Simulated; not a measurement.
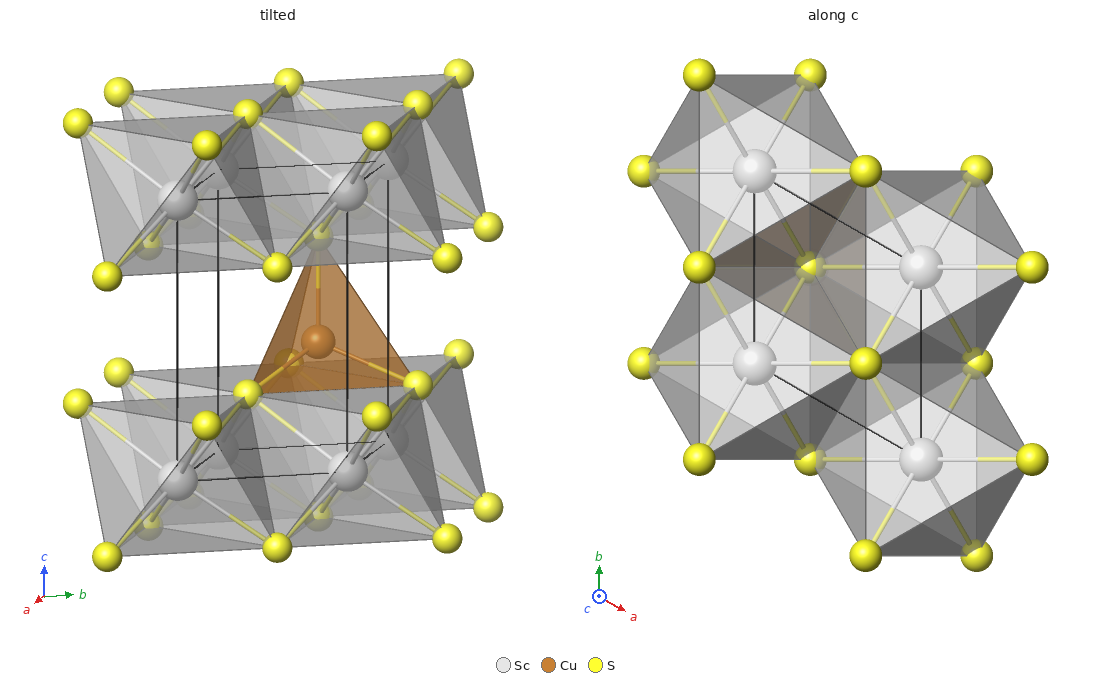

Structure drawing (polyhedral), viewed slightly off an axis and along the c axis. The parallelepiped is the simulation cell. Some atoms of the next cells are drawn as well.

Here is the input:
```yaml
crystal:
  lattice:
    - [3.733713087, 0.0, 0.0]
    - [-1.8668565435, 3.2334903838, 0.0]
    - [0.0, 0.0, 5.9984085692]
  atoms:
    - { symbol: Sc, position: [0.0, 0.0, 0.0023210971] }
    - { symbol: Cu, position: [0.3333333333, 0.6666666667, 0.4012709822] }
    - { symbol: S, position: [0.3333333333, 0.6666666667, 0.7779658027] }
    - { symbol: S, position: [0.6666666667, 0.3333333333, 0.261242118] }
kpoints:
  mp_grid: { grid: [12, 12, 4] }
  band_path:
    path:
      - [[0.0, 0.0, 0.0], [0.5, 0.0, 0.0], [0.333333333333, 0.333333333333, 0.0], [0.0, 0.0, 0.0], [0.0, 0.0, 0.5], [0.5, 0.0, 0.5], [0.333333333333, 0.333333333333, 0.5], [0.0, 0.0, 0.5]]
      - [[0.5, 0.0, 0.5], [0.5, 0.0, 0.0]]
      - [[0.333333333333, 0.333333333333, 0.5], [0.333333333333, 0.333333333333, 0.0]]
    npoints: 10
hamiltonian:
  xc: pbe
scf:
  occupations: { method: fermi_dirac, width: 0.02 }
  n_extra_bands: 5
output:
  forces: true
  stress: true
  eigenvalues: true
```
Run as:
```sh
dft run input.yaml --threads 2 --pin off --max-ram 2211MiB --backend cpu --events-out ev --progress --plain --runs-dir out
```

Calculation details: DFT, PBE, plane waves, PAW; E_cut = 420 eV, a 12×12×4 mesh of k-points, Fermi-Dirac smearing of 0.02 eV, no spin polarisation.

Metal or not?

A semiconductor at this level, with a gap of 0.85 eV, indirect; the smallest direct gap is 1.51 eV.

Would the cell expand or shrink if it could?

The computed pressure is 1.2 GPa (compressed: it would expand).

The structure comes from a structure as deposited in the Crystallography Open Database. Earlier steps of the study may have refined or changed the cell and positions. The program was used for an electronic-structure calculation on it.

Time and hardware: the PBE band structure behind this (4 atoms in its input) took 5.8 s of wall time on 2 threads (processor not recorded). The program was a development build.
